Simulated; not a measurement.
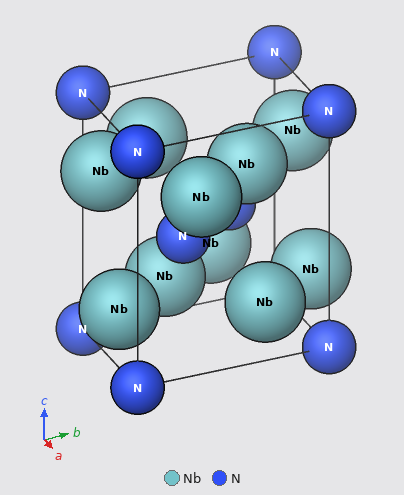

Spheres-only drawing of the structure, looking slightly off an axis. Lines trace the edges of the simulation cell.

```yaml
crystal:
  lattice:
    - [5.31586, 0.00000, 0.00000]
    - [-2.65793, 4.60367, 0.00000]
    - [0.00000, 0.00000, 4.98818]
  atoms:
    - { symbol: Nb, position: [0.00000, 0.33357, 0.75131] }
    - { symbol: Nb, position: [0.33357, 0.00000, 0.75131] }
    - { symbol: Nb, position: [0.66643, 0.66643, 0.75131] }
    - { symbol: Nb, position: [0.00000, 0.66643, 0.24869] }
    - { symbol: Nb, position: [0.66643, 0.00000, 0.24869] }
    - { symbol: Nb, position: [0.33357, 0.33357, 0.24869] }
    - { symbol: N, position: [0.66667, 0.33333, 0.50000] }
    - { symbol: N, position: [0.33333, 0.66667, 0.50000] }
    - { symbol: N, position: [0.00000, 0.00000, 0.00000] }
```

Theory: DFT PBE, scalar-relativistic, plane waves, PAW. Numerical settings: a plane-wave cutoff of 420 eV, k-points on a 12×12×8 grid, Gaussian smearing of 0.1 eV, no spin polarisation.

How charged are the atoms, by the Bader scheme?

Answer. Nb +0.86 e; N -1.71 e.

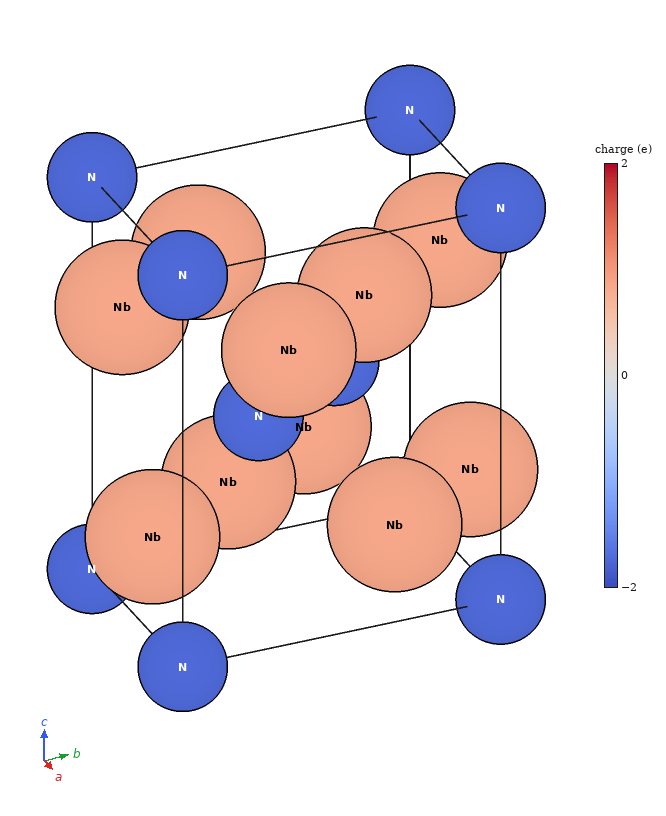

The atoms coloured by those charges.

Source of the structure: a structure listed in the Materials Project. Earlier steps of the study may have refined or changed the cell and positions. It was run through an electronic-structure code as a DFT input.

The PBE single point behind this (9 atoms in its input) took 7.3 min of wall time on 2 threads of Intel Xeon at 2.5 GHz (Skylake/Cascade Lake), with a peak memory of 1.9 GiB. The command was `dft run input.yaml --threads 2 --pin off --max-ram 5120MiB --backend cpu --events-out ev --progress --plain --runs-dir out`. The host was shared, and the program was a development build.
